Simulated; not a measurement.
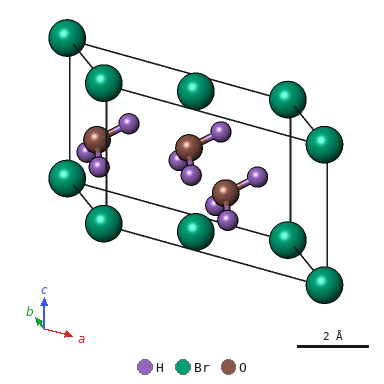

The figure gives a ball-and-stick picture of the atoms, viewed slightly off an axis. The edges of the conventional unit cell are marked. Finite groups of bonded atoms are drawn whole.

H3BrO, space group Cm (No. 8), a = 6.727 Å, b = 5.044 Å, c = 4.112 Å, α = 90.00°, β = 108.65°, γ = 90.00°. The structure was taken from a structure listed in the Materials Project. The cell was then strained or its atoms displaced on purpose. A calculation with the program used it as input.

This one geometry was computed with an electronic-structure code (DFT, plane waves, PAW) at three levels of theory: HSE06, PBE and r2SCAN.

### Which level gives the highest pressure at this volume, and what does that say about its equilibrium volume?

Highest: PBE (1.9 GPa), which points to the largest equilibrium volume. Lowest, with the smallest volume: HSE06 (0.2 GPa) and r2SCAN (0.0 GPa). Levels within 0.5 GPa of each other can't be told apart.

### How does the band gap change with the level of theory?

PBE: a gap of 4.38 eV, direct; r2SCAN: a gap of 4.95 eV, direct; HSE06: a gap of 5.62 eV, direct.

### Collect the results in a table.

| level | cutoff (eV) | k-mesh of the run's cell | gap (eV) | pressure (GPa) |
| --- | --- | --- | --- | --- |
| HSE06 | 420 | 4×4×4 | 5.62 | 0.2 |
| PBE | 420 | 6×6×6 | 4.38 | 1.9 |
| r2SCAN | 500 | 6×6×6 | 4.95 | 0.0 |

Gaps are taken on the k-mesh, the band path or extra points of each run.

Wall times with 5 atoms in the input: PBE single point, 2 s; r2SCAN single point, 4.5 s; HSE06 single point, 33 s. They ran on 4 threads of Intel Xeon Platinum 8259CL (Skylake/Cascade Lake). Launch command: `dft run input.yaml --threads 4 --pin off --max-ram 4608MiB --backend cpu --events-out ev --progress --plain --runs-dir out`. The times give a sense of scale, and aren't a controlled comparison. The hosts were shared, so the times are rough. The program was a development build.
